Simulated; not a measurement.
System: SiC.

Space group F-43m; the calculation finds a residual pressure of about 3 GPa at this fixed cell.

```
Si C
1.0
     4.35800    0.00000    0.00000
     0.00000    0.00000   -4.35800
     0.00000    4.35800    0.00000
Si C
4 4
Direct
  0.50000 0.50000 0.00000
  0.00000 0.50000 0.50000
  0.00000 0.00000 0.00000
  0.50000 0.00000 0.50000
  0.25000 0.75000 0.25000
  0.75000 0.75000 0.75000
  0.75000 0.25000 0.25000
  0.25000 0.25000 0.75000
```

Method: DFT PBE, scalar-relativistic, plane waves, PAW.

> What makes up the frontier states of this crystal?

It is gapped, with a Kohn–Sham gap of 1.4 eV on the k-point mesh. The top of the valence band: C 2p (90 %) and Si 3p (10 %) by Löwdin projection on a minimal orbital set; in space C about 90 % and Si about 10 %. The bottom of the conduction band: Si 3p (60 %) and C 2s (35 %) by Löwdin projection on a minimal orbital set; in space C about 80 % and Si about 20 %. The two measures disagree here: the projection uses a minimal set of atomic orbitals, while the spatial cells share out diffuse density by volume.

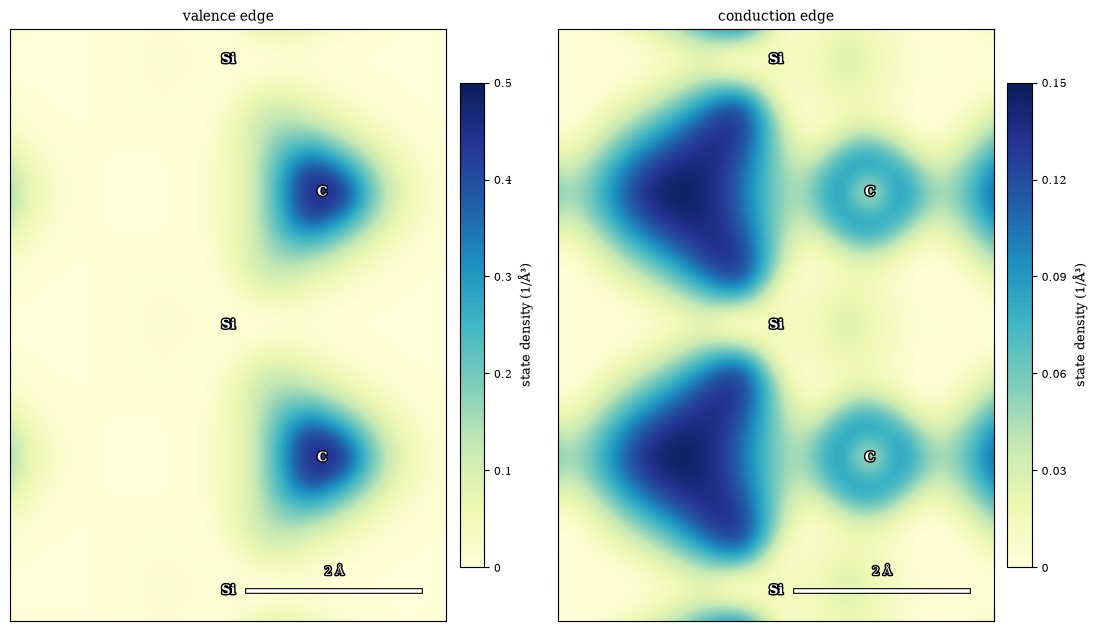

Computed densities of these states (windows −0.6 to 0.0 eV and +1.4 to +2.0 eV about the valence-band maximum) on the (110) plane of the conventional cell.

In a PAW calculation such maps are meaningful between the atoms, not at the nuclei.

Time and hardware: of two timed runs behind this (inputs of 2 atoms), the shorter took 3 s of wall time and the longer 16 s, on 2 threads of Arm Neoverse N1. Launch command: `dft run input.yaml --threads 2 --pin off --max-ram 4096MiB --backend cpu --events-out ev --progress --plain --runs-dir out`. The hosts were shared, and the program was a development build.
